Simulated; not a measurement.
TiO2: band-structure calculation (part 2 of 2)

Continued. System: TiO2 (6 atoms in the cell). Method: DFT, PBE, PAW with the program's default frozen-core files, scalar-relativistic, no spin polarisation; cutoff 420 eV, 7×7×10 k-mesh, Fermi–Dirac smearing of 0.05 eV. The structure derives from an entry of the Crystallography Open Database. It belongs to a series of runs on one base structure; here: PAW files in place of LAPW.

Geometry of the input (Å; fractional positions):
```
4.5940  0.0000  0.0000
0.0000  4.5940  0.0000
0.0000  0.0000  2.9590
Ti 0.0000  0.0000  0.0000
Ti 0.5000  0.5000  0.5000
O  0.3060  0.3060  0.0000
O  0.1940  0.8060  0.5000
O  0.6940  0.6940  0.0000
O  0.8060  0.1940  0.5000
```

File dos.tsv, continued
```
-8.800000	0.000000e0	2.400000e1
-8.600000	0.000000e0	2.400000e1
-8.400000	0.000000e0	2.400000e1
-8.200000	0.000000e0	2.400000e1
-8.000000	0.000000e0	2.400000e1
-7.800000	0.000000e0	2.400000e1
-7.600000	0.000000e0	2.400000e1
-7.400000	0.000000e0	2.400000e1
-7.200000	0.000000e0	2.400000e1
-7.000000	0.000000e0	2.400000e1
-6.800000	0.000000e0	2.400000e1
-6.600000	1.038899e-1	2.400182e1
-6.400000	1.110243e0	2.408959e1
-6.200000	1.678092e0	2.439716e1
-6.000000	2.519554e0	2.478911e1
-5.800000	5.214582e0	2.556935e1
-5.600000	6.317491e0	2.679001e1
-5.400000	6.992595e0	2.807503e1
-5.200000	6.055022e0	2.942941e1
-5.000000	7.609459e0	3.083345e1
-4.800000	3.872937e0	3.197481e1
-4.600000	3.763791e0	3.257812e1
-4.400000	3.489408e0	3.340822e1
-4.200000	3.743631e0	3.407858e1
-4.000000	3.919990e0	3.490340e1
-3.800000	4.083079e0	3.567091e1
-3.600000	5.360099e0	3.659358e1
-3.400000	5.839604e0	3.772404e1
-3.200000	5.488849e0	3.889740e1
-3.000000	4.947192e0	3.991628e1
-2.800000	5.577022e0	4.109016e1
-2.600000	6.748375e0	4.218144e1
-2.400000	5.055240e0	4.342086e1
-2.200000	5.162329e0	4.437966e1
-2.000000	5.018905e0	4.546004e1
-1.800000	5.470228e0	4.649798e1
-1.600000	2.713436e0	4.734329e1
-1.400000	1.195951e0	4.770645e1
-1.200000	7.171346e-1	4.789356e1
-1.000000	2.318737e-1	4.799487e1
-0.800000	0.000000e0	4.800000e1
-0.600000	0.000000e0	4.800000e1
-0.400000	0.000000e0	4.800000e1
-0.200000	0.000000e0	4.800000e1
0.000000	0.000000e0	4.800000e1
0.200000	0.000000e0	4.800000e1
0.400000	0.000000e0	4.800000e1
0.600000	0.000000e0	4.800000e1
0.800000	0.000000e0	4.800000e1
1.000000	1.969551e-1	4.800000e1
1.200000	3.488355e0	4.827850e1
1.400000	4.669485e0	4.924725e1
1.600000	6.184180e0	5.016111e1
1.800000	8.031247e0	5.174132e1
2.000000	6.548795e0	5.317162e1
2.200000	9.958769e0	5.461908e1
2.400000	5.680590e0	5.652877e1
2.600000	4.387705e0	5.745023e1
2.800000	4.681392e0	5.822479e1
3.000000	4.531736e0	5.939247e1
3.200000	9.712992e-1	5.978218e1
3.400000	5.563903e-1	5.992820e1
3.600000	1.131005e-1	6.000000e1
3.800000	0.000000e0	6.000000e1
4.000000	0.000000e0	6.000000e1
4.200000	0.000000e0	6.000000e1
4.400000	0.000000e0	6.000000e1
4.600000	0.000000e0	6.000000e1
4.800000	0.000000e0	6.000000e1
5.000000	0.000000e0	6.000000e1
5.200000	0.000000e0	6.000000e1
5.400000	0.000000e0	6.000000e1
5.600000	0.000000e0	6.000000e1
5.800000	0.000000e0	6.000000e1
6.000000	0.000000e0	6.000000e1
6.200000	0.000000e0	6.000000e1
6.400000	0.000000e0	6.000000e1
6.600000	0.000000e0	6.000000e1
6.800000	0.000000e0	6.000000e1
7.000000	0.000000e0	6.000000e1
7.200000	0.000000e0	6.000000e1
7.400000	0.000000e0	6.000000e1
7.600000	0.000000e0	6.000000e1
7.800000	0.000000e0	6.000000e1
8.000000	0.000000e0	6.000000e1
```

File populations.tsv
```
# site	symbol	l	j	q
# orbitals = lowdin
# n_electrons = 48.000000
# spilling = 0.003274
0	Ti	0_3S	-	1.927521
0	Ti	0_4S	-	0.444175
0	Ti	1_3P	-	5.988106
0	Ti	2_3D	-	2.272111
1	Ti	0_3S	-	1.927521
1	Ti	0_4S	-	0.444175
1	Ti	1_3P	-	5.988106
1	Ti	2_3D	-	2.272111
2	O	0_2S	-	1.756141
2	O	1_2P	-	4.888614
3	O	0_2S	-	1.756141
3	O	1_2P	-	4.888614
4	O	0_2S	-	1.756141
4	O	1_2P	-	4.888614
5	O	0_2S	-	1.756141
5	O	1_2P	-	4.888614
```

File rho_z.tsv
```
# z_ang	rho[e/angstrom^3]
# format = dft-planar-average/11
# lattice	4.594000000	0.000000000	0.000000000
# lattice	0.000000000	4.594000000	0.000000000
# lattice	0.000000000	0.000000000	2.959000000
# sites	6
# site	22	0.000000000	0.000000000	0.000000000
# site	22	2.297000000	2.297000000	1.479500000
# site	8	1.405764000	1.405764000	0.000000000
# site	8	0.891236000	3.702764000	1.479500000
# site	8	3.188236000	3.188236000	0.000000000
# site	8	3.702764000	0.891236000	1.479500000
0.000000	1.172796e0
0.147950	1.096993e0
0.295900	8.925369e-1
0.443850	6.384076e-1
0.591800	4.426268e-1
0.739750	3.723210e-1
0.887700	4.426268e-1
1.035650	6.384076e-1
1.183600	8.925369e-1
1.331550	1.096993e0
1.479500	1.172796e0
1.627450	1.096993e0
1.775400	8.925369e-1
1.923350	6.384076e-1
2.071300	4.426268e-1
2.219250	3.723210e-1
2.367200	4.426268e-1
2.515150	6.384076e-1
2.663100	8.925369e-1
2.811050	1.096993e0
```

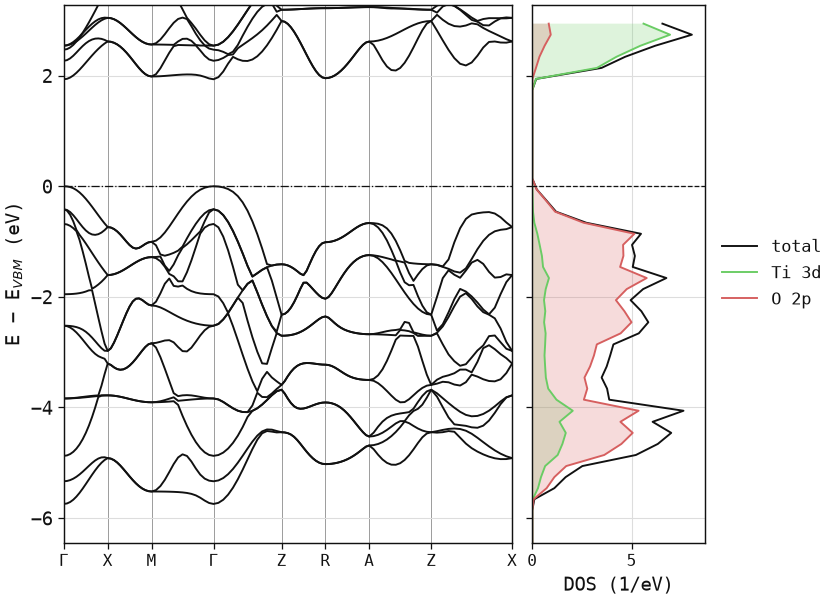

**Figure 1.** Band structure along Γ–X–M–Γ–Z–R–A–Z–X and density of states (projected on Löwdin-orthogonalised atomic shells), with energies from the valence-band top. There is a gap of 1.93 eV on this path, direct, at Γ.

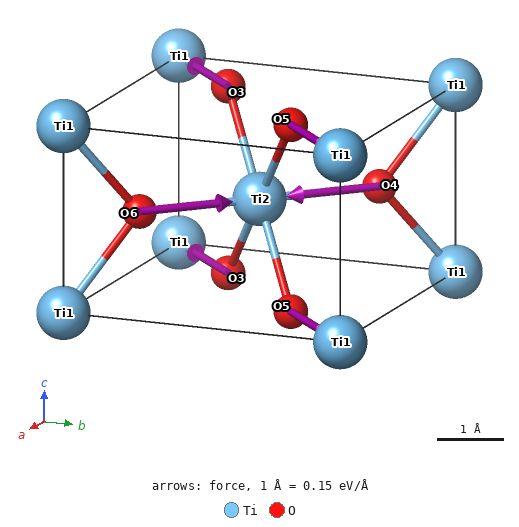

**Figure 2.** Forces on the atoms as pink arrows (ball-and-stick view of the cell of the calculation, seen slightly off an axis; atoms are numbered from 1 in the order of the input). The largest act on all 4 O atoms (0.23 eV/Å). The geometry is not a stationary point of this energy.

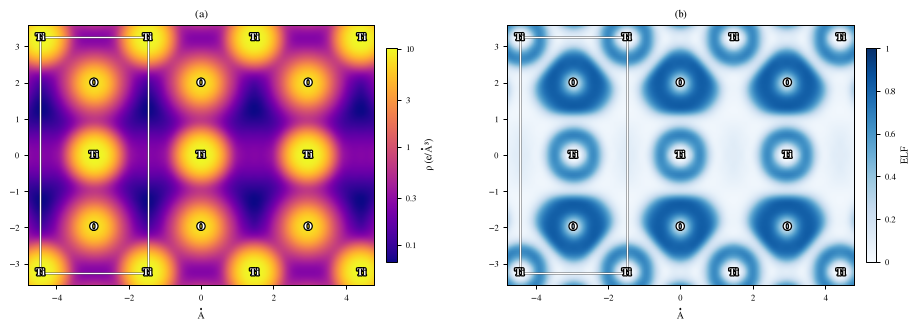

**Figure 3.** (a) valence electron density; (b) electron localisation function on the (110) plane of the conventional cell. Ti–O (1.94 Å): ρ at the midpoint is about 0.74 e/Å³; the ELF is about 0.20 at the midpoint. Ti–O (1.99 Å): the density is about 0.64 e/Å³ at the midpoint; the ELF is about 0.20 at the midpoint. Away from the nuclei the density in this plane falls to 0.07 e/Å³ at its lowest. The strong features right at Ti lie inside the PAW spheres (semicore, d or f shells) and say nothing about bonding. The fields are those of the smooth PAW valence density.

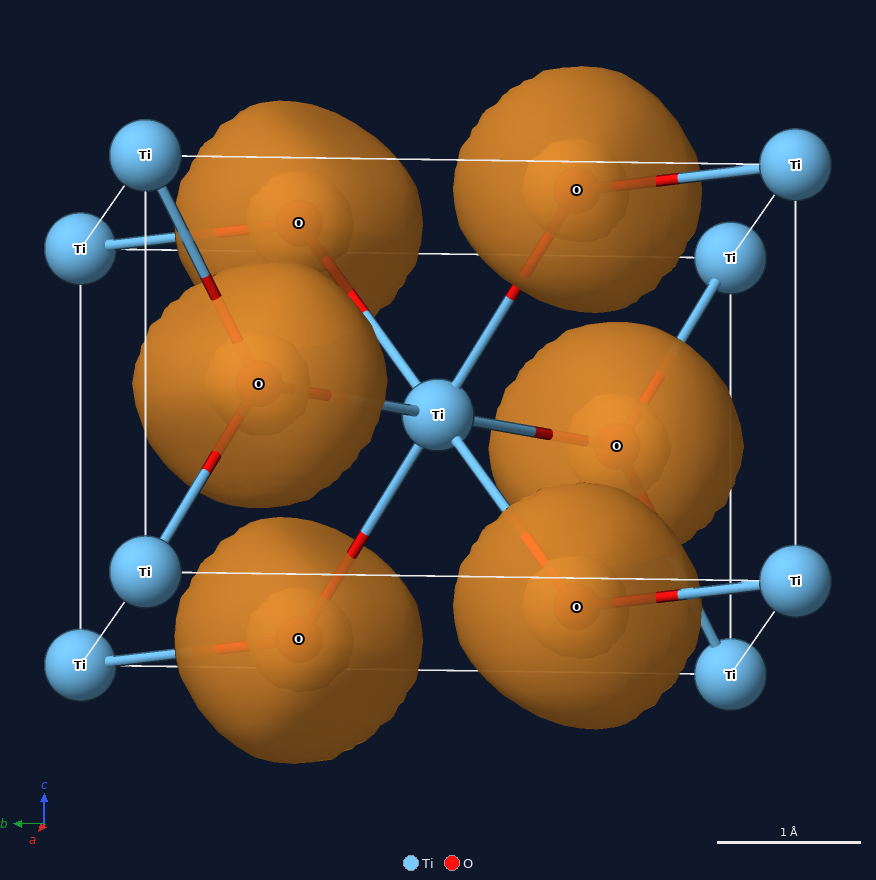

**Figure 4.** Isosurface of the ELF at 0.7 (orange), seen at an oblique angle. Core shells and regions of very low density are left out. Sticks mark near contacts. The outline is the cell set on symmetry axes. Profiles from the grid: Ti–O (1.94 Å): the ELF is about 0.20 at the midpoint. Ti–O (1.99 Å): the ELF is about 0.20 at the midpoint.

Run time: the run behind this (6 atoms in its input) took 35 s of wall time on 2 threads of Intel Xeon Platinum 8488C (Sapphire Rapids), with a peak memory of 0.47 GiB. Command: `dft run input.yaml --threads 2 --pin off --max-ram 6144MiB --backend cpu --events-out ev --progress --plain --runs-dir out`. The host was shared with other jobs. The program was a development build.
